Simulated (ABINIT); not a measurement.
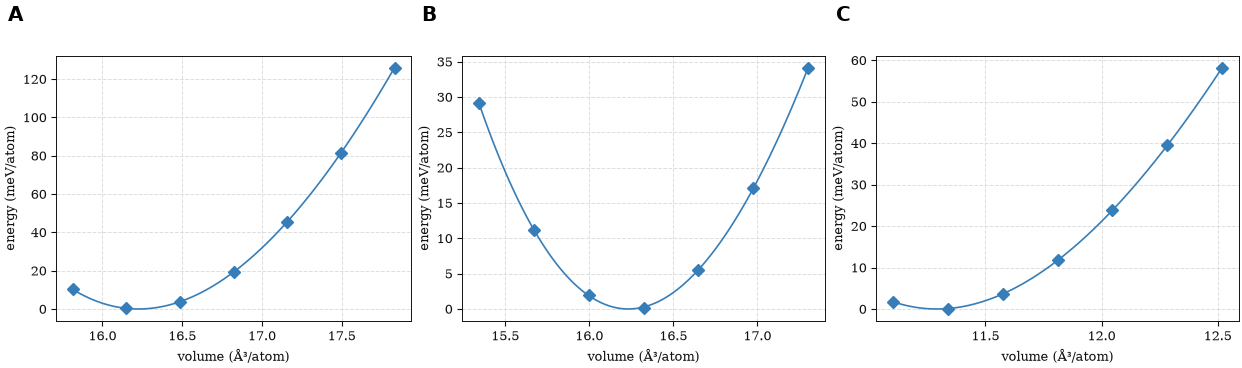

Each panel shows the energy against volume for one of these solids: Cu, Fm-3m (No. 225); InRh, Pm-3m (No. 221); W, Pbcm (No. 57).

Method: plane-wave DFT, no spin polarisation; energies at scaled volumes of the given cell, shape and fractions fixed, counted from the fit's minimum, third-order Birch-Murnaghan fit (ABINIT 10.8.3). Level: PBEsol.

Match the panels to the solids.

Answer. A is W (energy from 0 meV/atom to 126 meV/atom, V0 16.23 Å³/atom, B0 300 GPa); B is InRh (energy from 0.14 meV/atom to 34.16 meV/atom, V0 16.23 Å³/atom, B0 174 GPa); C is Cu (energy from 0.11 meV/atom to 58.24 meV/atom, V0 11.29 Å³/atom, B0 172 GPa).

For Cu, limits of the calculation: pressures at fixed basis lie under the slope of the energies.

For InRh, limits of the calculation: pressures at fixed basis lie under the slope of the energies.

For W, limits of the calculation: pressures at fixed basis lie under the slope of the energies; shape and atomic fractions are frozen while scaling, which makes layered, chain and framework solids too stiff.

Time and hardware: 3 timed runs behind this (PBEsol equation of state) took 2.7 to 11 min of wall time each, on one thread of Arm Neoverse V1 or Arm Neoverse V2. Launch command: `abinit run.abi > log 2>&1`. The hosts were shared with other jobs, which can slow a run.
